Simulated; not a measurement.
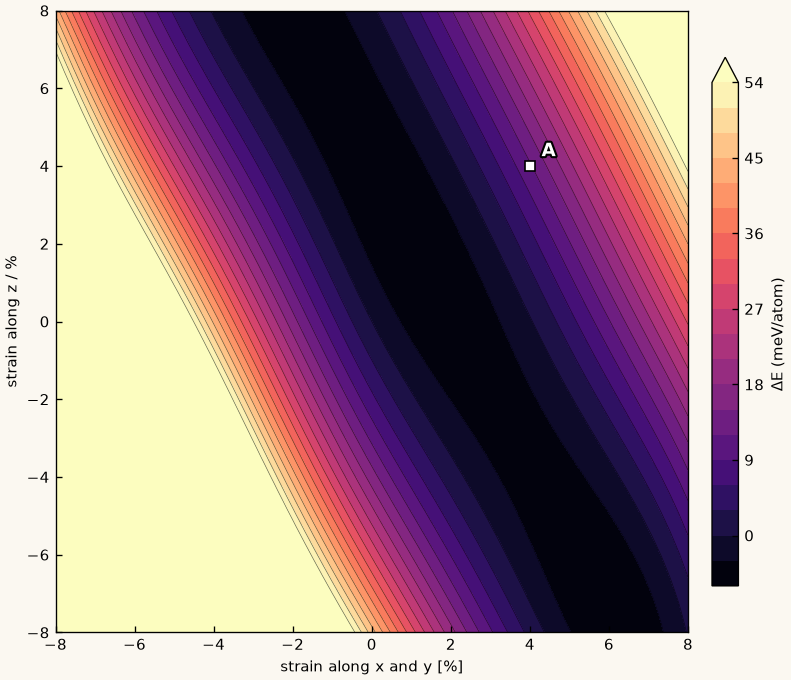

In (Im-3m, No. 229; 1 atom in the cell). 
- The cell is strained homogeneously, by one strain along x and y and another along z, with fractional coordinates fixed (x, y and z along the cube axes).
- First axis: strain along x and y. Second axis: strain along z.
- Grid: 5 × 5 points.
- Points are written as (first, second).
- Energies: meV/atom, counted from the unstrained cell.
- The reference cell is the one listed in the database, not relaxed at this level.
- Level of theory: DFT PBE, scalar-relativistic, plane waves, PAW. Settings: cutoff 420 eV, k-mesh 18×18×18, gaussian smearing 0.15 eV, no spin polarisation.

The picture shows filled contours, one colour for all values above the top of the scale, the point A. Between grid points the surface is interpolated.

> Which way does the force act at A, and how strong is it?

A, at (4 %, 4 %), is not a stationary point. The computed force is 7.9 meV/atom for each 1 % towards smaller values of strain along x and y and 3.9 meV/atom for each 1 % towards smaller values of strain along z.
